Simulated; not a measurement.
**Ni$_{3}$Si: single-point calculation (part 2 of 2)**

Ni$_{3}$Si (4 atoms in the cell); DFT, PBE, plane waves, PAW, spin-polarised; cutoff 420 eV, 7×7×7 k-mesh, Fermi–Dirac smearing of 0.05 eV, collinear spins. The structure derives from an entry of the Crystallography Open Database. Some settings of this run were made unusual or wrong on purpose.

Geometry of the input (Å; fractional positions):
```
3.5420  0.0000  0.0000
0.0000  3.5420  0.0000
0.0000  0.0000  3.5420
Si 0.0000  0.0000  0.0000
Ni 0.0000  0.5000  0.5000
Ni 0.5000  0.0000  0.5000
Ni 0.5000  0.5000  0.0000
```

The program's output, continued
```
SCF iter   1: F=—  HF=-18156.298512 eV  |F-HF|=—  |Δ(HF+E_count)|=         —  Δρ=1.46e-1 (↑7.94e-2 ↓1.46e-1)  dr2=2.56e0  dr2_m=4.98e0  M=1.174 μB ∫|m|=1.643 μB  β_m=0.30  ethr=3.10e-3  ⟨swp⟩=6.0  Hψ=5486  notcnv=0
preconditioner: auto → Kerker (q_TF=auto, 2.852 Å⁻¹)  [metal: Δε(μ)=0.034 eV  Ē_g=9.713 eV  σ=0.050 eV  W_gap=0.17  n_scr=18 (ndim 8)  ℏωp=32.5 eV  f_vac=0.000  D(μ)=3.40/eV (n_scr^D=32)]
spin=Collinear: Kerker preconditioning applied to the charge; magnetization (m = ρ↑ − ρ↓) channel mixes plain (no charge-response kernel on spin).
SCF iter   2: F=—  HF=-18156.427730 eV  |F-HF|=—  |Δ(HF+E_count)|=   1.29e-1  Δρ=8.76e-2 (↑7.94e-2 ↓8.76e-2)  dr2=5.67e-1  dr2_m=2.76e0  M=1.080 μB ∫|m|=1.555 μB  β_m=0.30  ethr=3.10e-3  ⟨swp⟩=2.5  Hψ=2363  notcnv=0  defer=92
SCF iter   3: F=—  HF=-18156.521713 eV  |F-HF|=—  |Δ(HF+E_count)|=   9.40e-2  Δρ=7.57e-2 (↑6.31e-2 ↓7.57e-2)  dr2=3.97e-1  dr2_m=1.92e0  M=0.854 μB ∫|m|=1.331 μB  β_m=0.30  ethr=9.77e-4  ⟨swp⟩=2.0  Hψ=1668  notcnv=0  defer=92
SCF iter   4: F=—  HF=-18156.520243 eV  |F-HF|=—  |Δ(HF+E_count)|=   1.47e-3  Δρ=6.06e-2 (↑6.06e-2 ↓4.35e-2)  dr2=9.24e-2  dr2_m=1.10e0  M=0.815 μB ∫|m|=1.234 μB  β_m=0.30  ethr=6.84e-4  ⟨swp⟩=3.0  Hψ=2644  notcnv=0  defer=92
SCF iter   5: F=—  HF=-18156.600993 eV  |F-HF|=—  |Δ(HF+E_count)|=   8.08e-2  Δρ=4.84e-2 (↑4.84e-2 ↓4.62e-2)  dr2=3.57e-3  dr2_m=9.10e-1  M=0.587 μB ∫|m|=1.011 μB  β_m=0.30  ethr=1.59e-4  ⟨swp⟩=2.6  Hψ=2343  notcnv=0  defer=84
SCF iter   6: F=—  HF=-18156.660249 eV  |F-HF|=—  |Δ(HF+E_count)|=   5.93e-2  Δρ=4.10e-2 (↑4.10e-2 ↓3.82e-2)  dr2=3.67e-3  dr2_m=6.39e-1  M=0.473 μB ∫|m|=0.866 μB  β_m=0.30  ethr=6.16e-6  ⟨swp⟩=2.0  Hψ=2868  notcnv=0  defer=84
SCF iter   7: F=—  HF=-18156.698853 eV  |F-HF|=—  |Δ(HF+E_count)|=   3.86e-2  Δρ=3.38e-2 (↑3.28e-2 ↓3.38e-2)  dr2=4.30e-4  dr2_m=4.52e-1  M=0.380 μB ∫|m|=0.740 μB  β_m=0.30  ethr=6.16e-6  ⟨swp⟩=1.6  Hψ=1945  notcnv=0  defer=84
SCF iter   8: F=—  HF=-18156.726452 eV  |F-HF|=—  |Δ(HF+E_count)|=   2.76e-2  Δρ=2.83e-2 (↑2.66e-2 ↓2.83e-2)  dr2=9.21e-4  dr2_m=3.07e-1  M=0.318 μB ∫|m|=0.642 μB  β_m=0.30  ethr=7.42e-7  ⟨swp⟩=2.0  Hψ=2661  notcnv=0  defer=84
SCF iter   9: F=—  HF=-18156.745082 eV  |F-HF|=—  |Δ(HF+E_count)|=   1.86e-2  Δρ=2.35e-2 (↑2.14e-2 ↓2.35e-2)  dr2=1.68e-3  dr2_m=2.06e-1  M=0.272 μB ∫|m|=0.562 μB  β_m=0.30  ethr=7.42e-7  ⟨swp⟩=2.0  Hψ=2493  notcnv=0  defer=84
Mixer restart at iter 9: flushing history
spin-set hold released at iteration 9 (site moments contracting): the magnetisation degrees of freedom join the quasi-Newton model from the next iteration; the mixer history was flushed
SCF iter  10: F=—  HF=-18156.757212 eV  |F-HF|=—  |Δ(HF+E_count)|=   1.21e-2  Δρ=1.87e-2 (↑1.79e-2 ↓1.87e-2)  dr2=4.27e-4  dr2_m=1.36e-1  M=0.241 μB ∫|m|=0.497 μB  β_m=0.50  ethr=7.42e-7  ⟨swp⟩=2.0  Hψ=2189  notcnv=0  defer=84
SCF iter  11: F=—  HF=-18156.783019 eV  |F-HF|=—  |Δ(HF+E_count)|=   2.58e-2  Δρ=8.57e-3 (↑3.49e-3 ↓8.57e-3)  dr2=7.16e-3  dr2_m=1.47e-2  M=0.114 μB ∫|m|=0.237 μB  β_m=0.50  ethr=7.36e-7  ⟨swp⟩=2.6  Hψ=3021  notcnv=0  defer=84
SCF iter  12: F=—  HF=-18156.785174 eV  |F-HF|=—  |Δ(HF+E_count)|=   2.16e-3  Δρ=2.55e-3 (↑2.55e-3 ↓1.38e-3)  dr2=4.58e-4  dr2_m=1.52e-3  M=0.060 μB ∫|m|=0.126 μB  β_m=0.75  ethr=7.36e-7  ⟨swp⟩=2.2  Hψ=3113  notcnv=0  defer=84
SCF iter  13: F=—  HF=-18156.786330 eV  |F-HF|=—  |Δ(HF+E_count)|=   1.16e-3  Δρ=1.48e-3 (↑1.48e-3 ↓6.95e-4)  dr2=1.99e-4  dr2_m=4.71e-4  M=0.034 μB ∫|m|=0.069 μB  β_m=0.87  ethr=7.36e-7  ⟨swp⟩=2.0  Hψ=2101  notcnv=0  defer=84
SCF iter  14: F=—  HF=-18156.786772 eV  |F-HF|=—  |Δ(HF+E_count)|=   4.42e-4  Δρ=1.49e-4 (↑1.12e-4 ↓1.49e-4)  dr2=4.72e-6  dr2_m=4.46e-6  M=0.003 μB ∫|m|=0.004 μB  β_m=0.94  ethr=3.43e-7  ⟨swp⟩=2.1  Hψ=2293  notcnv=0  defer=82
SCF iter  15: F=—  HF=-18156.786767 eV  |F-HF|=—  |Δ(HF+E_count)|=   5.16e-6  Δρ=1.19e-4 (↑1.19e-4 ↓1.13e-4)  dr2=1.43e-5  dr2_m=5.53e-8  M=0.000 μB ∫|m|=0.000 μB  β_m=0.94  ethr=8.13e-9  ⟨swp⟩=2.5  Hψ=2485  notcnv=0  defer=82
SCF iter  16: F=—  HF=-18156.786765 eV  |F-HF|=—  |Δ(HF+E_count)|=   2.31e-6  Δρ=2.66e-5 (↑8.66e-6 ↓2.66e-5)  dr2=2.52e-7  dr2_m=5.95e-8  M=-0.000 μB ∫|m|=0.001 μB  β_m=0.97  ethr=8.13e-9  ⟨swp⟩=2.4  Hψ=2301  notcnv=0  defer=82
SCF iter  17: F=—  HF=-18156.786765 eV  |F-HF|=—  |Δ(HF+E_count)|=   3.10e-8  Δρ=8.78e-6 (↑2.62e-6 ↓8.78e-6)  dr2=3.97e-8  dr2_m=4.00e-9  M=-0.000 μB ∫|m|=0.000 μB  β_m=0.98  ethr=4.34e-10  ⟨swp⟩=1.9  Hψ=1792  notcnv=0  defer=82
SCF iter  18: F=—  HF=-18156.786765 eV  |F-HF|=—  |Δ(HF+E_count)|=   3.99e-9  Δρ=1.07e-6 (↑4.42e-7 ↓1.07e-6)  dr2=7.47e-10  dr2_m=8.04e-11  M=-0.000 μB ∫|m|=0.000 μB  β_m=0.97  ethr=6.85e-11  ⟨swp⟩=1.6  Hψ=1633  notcnv=0  defer=82
SCF iter  19: F=—  HF=-18156.786765 eV  |F-HF|=—  |Δ(HF+E_count)|=  1.35e-10  Δρ=2.78e-7 (↑1.57e-7 ↓2.78e-7)  dr2=2.53e-11  dr2_m=1.44e-11  M=0.000 μB ∫|m|=0.000 μB  β_m=0.99  ethr=1.29e-12  ⟨swp⟩=2.0  Hψ=2339  notcnv=0  defer=82
SCF iter  20: F=—  HF=-18156.786765 eV  |F-HF|=—  |Δ(HF+E_count)|=  7.28e-12  Δρ=9.87e-8 (↑4.32e-8 ↓9.87e-8)  dr2=5.18e-12  dr2_m=1.17e-12  M=-0.000 μB ∫|m|=0.000 μB  β_m=0.99  ethr=4.37e-14 (applied; sched 1.00e-12)  ⟨swp⟩=2.1  Hψ=2317  notcnv=0  defer=82
SCF iter  21: F=—  HF=-18156.786765 eV  |F-HF|=—  |Δ(HF+E_count)|=  3.64e-12  Δρ=1.09e-8 (↑9.90e-9 ↓1.09e-8)  dr2=1.48e-13  dr2_m=1.66e-14  M=-0.000 μB ∫|m|=0.000 μB  β_m=1.00  ethr=8.93e-15 (applied; sched 1.00e-12)  ⟨swp⟩=2.0  Hψ=1936  notcnv=0  defer=82
SCF iter  22: F=—  HF=-18156.786765 eV  |F-HF|=—  |Δ(HF+E_count)|=  3.64e-12  Δρ=3.39e-9 (↑3.39e-9 ↓2.18e-9)  dr2=4.98e-15  dr2_m=2.04e-15  M=-0.000 μB ∫|m|=0.000 μB  β_m=0.97  ethr=2.55e-16 (applied; sched 1.00e-12)  ⟨swp⟩=2.1  Hψ=2194  notcnv=0  defer=82
SCF iter  23: F=—  HF=-18156.786765 eV  |F-HF|=—  |Δ(HF+E_count)|=  1.09e-11  Δρ=3.52e-10 (↑3.52e-10 ↓2.69e-10)  dr2=1.21e-16  dr2_m=4.40e-18  M=-0.000 μB ∫|m|=0.000 μB  β_m=0.98  ethr=8.58e-18 (applied; sched 1.00e-12)  ⟨swp⟩=2.0  Hψ=2312  notcnv=0  defer=82
SCF iter  24: F=—  HF=-18156.786765 eV  |F-HF|=—  |Δ(HF+E_count)|=  3.64e-12  Δρ=2.86e-10 (↑2.20e-10 ↓2.86e-10)  dr2=6.83e-17  dr2_m=6.27e-19  M=-0.000 μB ∫|m|=0.000 μB  β_m=0.91  ethr=9.19e-19 (applied; sched 1.00e-12)  ⟨swp⟩=1.1  Hψ=1512  notcnv=0  defer=82
SCF iter  25: F=—  HF=-18156.786765 eV  |F-HF|=—  |Δ(HF+E_count)|=  3.64e-12  Δρ=2.76e-11 (↑2.43e-11 ↓2.76e-11)  dr2=6.84e-19  dr2_m=8.98e-21  M=-0.000 μB ∫|m|=0.000 μB  β_m=0.96  ethr=9.19e-19 (applied; sched 1.00e-12)  ⟨swp⟩=1.0  Hψ=1438  notcnv=0  defer=82
SCF iter  26: F=—  HF=-18156.786765 eV  |F-HF|=—  |Δ(HF+E_count)|=    0.00e0  Δρ=5.11e-10 (↑5.11e-10 ↓5.77e-11)  dr2=1.53e-16  dr2_m=2.44e-17  M=-0.000 μB ∫|m|=0.000 μB  β_m=0.96  ethr=9.19e-19 (applied; sched 1.00e-12)  ⟨swp⟩=2.5  Hψ=2138  notcnv=0  defer=82
SCF iter  27: F=—  HF=-18156.786765 eV  |F-HF|=—  |Δ(HF+E_count)|=  7.28e-12  Δρ=4.89e-10 (↑4.89e-10 ↓5.58e-11)  dr2=1.41e-16  dr2_m=2.22e-17  M=-0.000 μB ∫|m|=0.000 μB  β_m=0.63  ethr=9.19e-19 (applied; sched 1.00e-12)  ⟨swp⟩=1.0  Hψ=1438  notcnv=0  defer=82
SCF iter  28: F=—  HF=-18156.786765 eV  |F-HF|=—  |Δ(HF+E_count)|=  3.64e-12  Δρ=4.18e-10 (↑4.18e-10 ↓4.43e-11)  dr2=9.93e-17  dr2_m=1.65e-17  M=-0.000 μB ∫|m|=0.000 μB  β_m=0.46  ethr=9.19e-19 (applied; sched 1.00e-12)  ⟨swp⟩=1.0  Hψ=1438  notcnv=0  defer=82
SCF iter  29: F=—  HF=-18156.786765 eV  |F-HF|=—  |Δ(HF+E_count)|=  3.64e-12  Δρ=1.47e-10 (↑1.47e-10 ↓3.11e-11)  dr2=9.73e-18  dr2_m=2.27e-18  M=-0.000 μB ∫|m|=0.000 μB  β_m=0.73  ethr=9.19e-19 (applied; sched 1.00e-12)  ⟨swp⟩=1.0  Hψ=1438  notcnv=0  defer=82
SCF iter  30: F=—  HF=-18156.786765 eV  |F-HF|=—  |Δ(HF+E_count)|=    0.00e0  Δρ=2.16e-10 (↑2.16e-10 ↓2.46e-11)  dr2=2.56e-17  dr2_m=4.39e-18  M=-0.000 μB ∫|m|=0.000 μB  β_m=0.87  ethr=9.19e-19 (applied; sched 1.00e-12)  ⟨swp⟩=1.0  Hψ=1438  notcnv=0  defer=82  recentre
SCF iter  31: F=—  HF=-18156.786765 eV  |F-HF|=—  |Δ(HF+E_count)|=    0.00e0  Δρ=3.68e-11 (↑3.68e-11 ↓5.72e-12)  dr2=7.73e-19  dr2_m=1.54e-19  M=0.000 μB ∫|m|=0.000 μB  β_m=0.70  ethr=9.19e-19 (applied; sched 1.00e-12)  ⟨swp⟩=1.0  Hψ=1438  notcnv=0  defer=82
SCF iter  32: F=—  HF=-18156.786765 eV  |F-HF|=—  |Δ(HF+E_count)|=    0.00e0  Δρ=6.22e-11 (↑6.22e-11 ↓9.70e-12)  dr2=2.47e-18  dr2_m=3.22e-19  M=0.000 μB ∫|m|=0.000 μB  β_m=0.55  ethr=9.19e-19 (applied; sched 1.00e-12)  ⟨swp⟩=1.0  Hψ=1438  notcnv=0  defer=82  recentre
SCF iter  33: F=—  HF=-18156.786765 eV  |F-HF|=—  |Δ(HF+E_count)|=    0.00e0  Δρ=6.85e-11 (↑6.85e-11 ↓9.39e-12)  dr2=2.96e-18  dr2_m=4.08e-19  M=0.000 μB ∫|m|=0.000 μB  β_m=0.78  ethr=9.19e-19 (applied; sched 1.00e-12)  ⟨swp⟩=1.0  Hψ=1438  notcnv=0  defer=82
SCF iter  34: F=—  HF=-18156.786765 eV  |F-HF|=—  |Δ(HF+E_count)|=    0.00e0  Δρ=2.13e-12 (↑2.13e-12 ↓1.90e-12)  dr2=1.01e-20  dr2_m=1.30e-22  M=-0.000 μB ∫|m|=0.000 μB  β_m=0.89  ethr=9.19e-19 (applied; sched 1.00e-12)  ⟨swp⟩=1.0  Hψ=1438  notcnv=0  defer=82
SCF iter  35: F=-18156.786765 eV  HF=-18156.786765 eV  |F-HF|=3.64e-12  |Δ(HF+E_count)|=  3.64e-12  Δρ=7.33e-13 (↑7.33e-13 ↓6.41e-13)  dr2=3.44e-22  dr2_m=1.56e-22  M=-0.000 μB ∫|m|=0.000 μB  ethr=1.00e-12  ⟨swp⟩=6.5  Hψ=3019  notcnv=0
WARN: the starting moments were not kept: the SCF closed with an absolute magnetisation of 3.7e-11 μB, where they sum to 4.5 μB in size (3 sites). That is at most 0.1 of that sum. Measured as dr2_m measures the in/out step, that magnetisation stands 4.9e-22 eV from none, at or under the dr2_threshold of 1.0e-20 eV: it is no larger than a step whose dr2_m would equal this threshold. The system may hold no moment; this SCF shows only that its start led to no more than that. To try another start: raise the starting moments (crystal.atoms[].spin, magnetization.per_species, magnetization.initial_magnetization, or on a non-collinear deck that types none of these the spinor_matrix: blocks that start its atoms; where the total moment is fixed, keep their sum and leave initial_magnetization as it is; typed ones take the place of any that the run laid by itself, positive ones on a crystal's lanthanoids without a Hubbard term where scf.initial_density.shell_occupations: [] is typed) or, if the notice of its spin-set hold's release reads "site moments contracting" or "site moments show no strong build", lengthen the hold (scf.mixing.spin_hold: { on: { confirm: 4 } }). Each may lead to a state that holds a moment. A second SCF, from the converged charge density, with the starting moments and any scf.initial_density.shell_occupations laid on it anew, would have followed, and was not run: the deck does not ask for one (magnetization.retry_lost_moments is false, the default). To let it run, set magnetization.retry_lost_moments: true and run the deck again, where that key's refused combinations let it; where memory then withholds it, that run's warning says so.
SCF 1 converged in 35 iterations: F = -18156.786765 eV  dr2 = 3.44e-22
  greatest PAW one-centre occupation: 1.001 electrons in one spin orbital (limit 2), on the Ni atom at site 1 (counted from 0), in its partial waves of l = 1
```

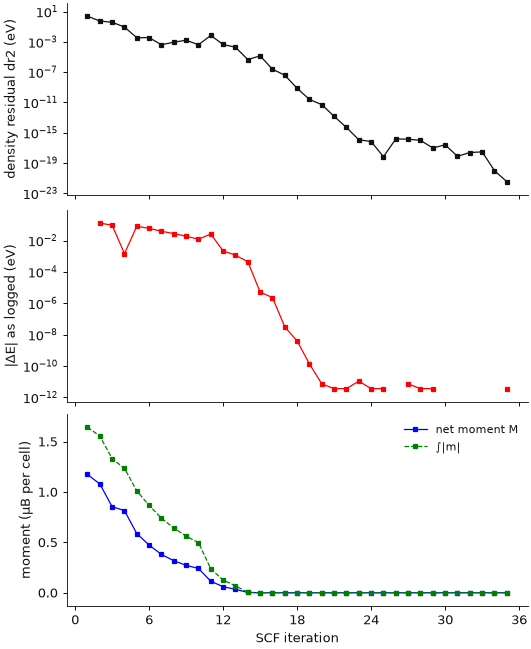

Convergence of the self-consistent field: density residual dr2, size of the energy change and magnetic moment against the SCF iteration. The residual falls unevenly and jumps up by a factor of two or more 6 times on the way down. The net moment goes from 1.2 to 0.0 μB per cell, and ∫|m| falls to zero.

```
SCF converged after 35 iterations
Magnetization: -0.0000 μB (29.0000 up, 29.0000 down)
Absolute magnetization: 0.0000 μB (∫|ρ↑−ρ↓|, with the PAW one-centre terms)
Spin contamination: 0.0000 ħ² per cell (⟨S²⟩ above its minimum at these occupations)
Per-site moments (μB) at R_I (Å): [(-4.410139198910598e-12, 1.0331360403221348), (-4.472914873740952e-12, 1.0331360403221348), (-4.473310285847504e-12, 1.0331360403221348), (-4.47295344378376e-12, 1.0331360403221348)]
Free energy (F): -18156.786765 eV
Harris-Foulkes:  -18156.786765 eV  (|F-HF|=3.64e-12)
Internal energy: -18156.772208 eV  (E = F + TS)
E sigma→0 (E₀):  -18156.779486 eV
Entropy (-TS):   -0.014557 eV (-3.639 meV/atom)
Fermi energy:    16.868881 eV
--- Per-component energies (eV) ---
  E_band       = -877.781558
  E_kinetic    = 893.195849
  E_local      = -11767.319766  (includes V_loc(G=0)·N_el)
  E_nonlocal   = 1932.746676
  E_hartree    = 5012.829326
  E_xc         = -311.879398
  E_vxc        = -378.004457  (∫ρ·V_xc dr)
  E_paw        = -5404.779446  (= ΣΔE_a)
  E_vpaw       = -1584.059819  (= ΣTr[D̂ρ^β])
  E_aug_tail   = 0.001307  (compensation charges beyond the density's cutoff)
  E_ewald      = -8511.566755
  E_smearing   = -0.014557  (= −TS)
  E_closure    = -0.000000  (closes the sum)
  Σ components = -18156.786765   (vs F -18156.786765, Δ=0.00e0)
--- Forces (eV/Å), atoms counted from 1 ---
  atom   1  Si    -0.00000000     0.00000000     0.00000000
  atom   2  Ni     0.00000000    -0.00000000     0.00000000
  atom   3  Ni     0.00000000    -0.00000000     0.00000000
  atom   4  Ni     0.00000000     0.00000000     0.00000000
  max |Σ_I F_I| component: 1.19e-28 eV/Å
--- Stress (GPa, compression-positive) ---
       -6.045640       0.000000       0.000000
        0.000000      -6.045640       0.000000
        0.000000       0.000000      -6.045640
  P = ⅓ Tr σ = -6.0456 GPa (-60.456 kbar)
--- Band table (eV; the first three rows and the last of 40) ---
  k-point 0 ↑: bands = ["-86.2661", "-86.2349", "-86.2349", "-46.7317", "-46.7317", "-46.7317", "-46.6829", "-46.6829", "-46.6829", "-46.5294", "-46.5294", "-46.5294", "5.1056", "12.1180", "12.9472", "12.9472", "13.4513", "13.4513", "13.4513", "15.3717", "15.3717", "15.3717", "15.9520", "15.9520", "15.9520", "16.2587", "16.2587", "16.5761", "16.8889", "16.8889", "16.8889", "21.3666", "23.0072", "23.0072", "27.1299", "27.1299", "27.1299", "30.5643"]
  k-point 1 ↑: bands = ["-86.2647", "-86.2363", "-86.2349", "-46.7284", "-46.7284", "-46.7274", "-46.6839", "-46.6839", "-46.6831", "-46.5343", "-46.5316", "-46.5316", "5.3375", "12.0879", "12.6447", "13.1094", "13.4253", "13.4253", "13.5171", "15.0076", "15.0076", "15.3003", "15.4041", "16.0919", "16.0919", "16.2288", "16.2612", "16.4828", "16.8891", "17.3339", "17.3339", "21.7573", "22.9690", "23.7963", "26.3257", "26.3257", "26.6387", "29.3492"]
  k-point 2 ↑: bands = ["-86.2610", "-86.2399", "-86.2349", "-46.7201", "-46.7201", "-46.7168", "-46.6872", "-46.6872", "-46.6838", "-46.5463", "-46.5365", "-46.5365", "6.0003", "10.9749", "12.7417", "13.3325", "13.3325", "13.5375", "13.6889", "14.7448", "14.7448", "15.0138", "15.1156", "15.8935", "15.8935", "15.9659", "16.1553", "16.3232", "16.8897", "18.5172", "18.5172", "21.8618", "22.8661", "24.3487", "24.3487", "24.7361", "27.3472", "28.1545"]
  k-point 19 ↓: bands = ["-86.2462", "-86.2447", "-86.2447", "-46.7522", "-46.7512", "-46.7512", "-46.6707", "-46.6379", "-46.6379", "-46.6371", "-46.5021", "-46.5021", "8.7700", "11.9862", "12.5350", "12.5350", "13.3877", "13.3877", "13.6013", "14.7262", "14.7262", "14.8174", "15.3244", "15.5232", "15.5232", "15.7281", "15.7281", "16.3170", "16.6665", "16.7172", "16.7172", "18.2252", "20.8086", "20.8086", "21.6325", "31.2835", "31.2835", "32.4605"]
--- Löwdin populations: 4 sites ---
  site symbol       q [e]    m [muB]
     0     Si      4.4156    -0.0000
     1     Ni     17.6318    -0.0000
     2     Ni     17.6318    -0.0000
     3     Ni     17.6318    -0.0000
  spilling = 0.011879 (of n_electrons = 58.000000)
```

File populations.tsv
```
# site	symbol	l	j	q_up	q_dn
# orbitals = lowdin
# n_electrons = 58.000000
# spilling = 0.011879
0	Si	0_3S	-	0.736389	0.736389
0	Si	1_3P	-	1.471400	1.471400
1	Ni	0_3S	-	0.996508	0.996508
1	Ni	0_4S	-	0.370605	0.370605
1	Ni	1_3P	-	2.998292	2.998292
1	Ni	2_3D	-	4.450505	4.450505
2	Ni	0_3S	-	0.996508	0.996508
2	Ni	0_4S	-	0.370605	0.370605
2	Ni	1_3P	-	2.998292	2.998292
2	Ni	2_3D	-	4.450505	4.450505
3	Ni	0_3S	-	0.996508	0.996508
3	Ni	0_4S	-	0.370605	0.370605
3	Ni	1_3P	-	2.998292	2.998292
3	Ni	2_3D	-	4.450505	4.450505
```

Outcome

| quantity | value |
| --- | --- |
| outcome | converged |
| space group (tolerance 0.01 Å) | Pm-3m (221) |
| electrons treated | 58 |
| free energy | −18156.7868 eV |
| Fermi energy | 16.869 eV |
| net moment of the cell | 0.00 μB |
| integrated absolute moment | 0.00 μB |
| pressure | −6.05 GPa |
| largest force (length of the vector) | under 0.001 eV/Å |
| wall time | 6 s (CPU time 11 s) |
| peak memory | 0.32 GiB |

Remarks

A setting was made wrong on purpose: an extremely tight threshold (`scf.convergence.dr2_threshold`). The threshold was met all the same, at the cost of more iterations. The program warns: some starting moments were not kept.

Hardware for the timed run behind this: 2 threads of Arm Neoverse V2. The host was shared, and the program was a development build.
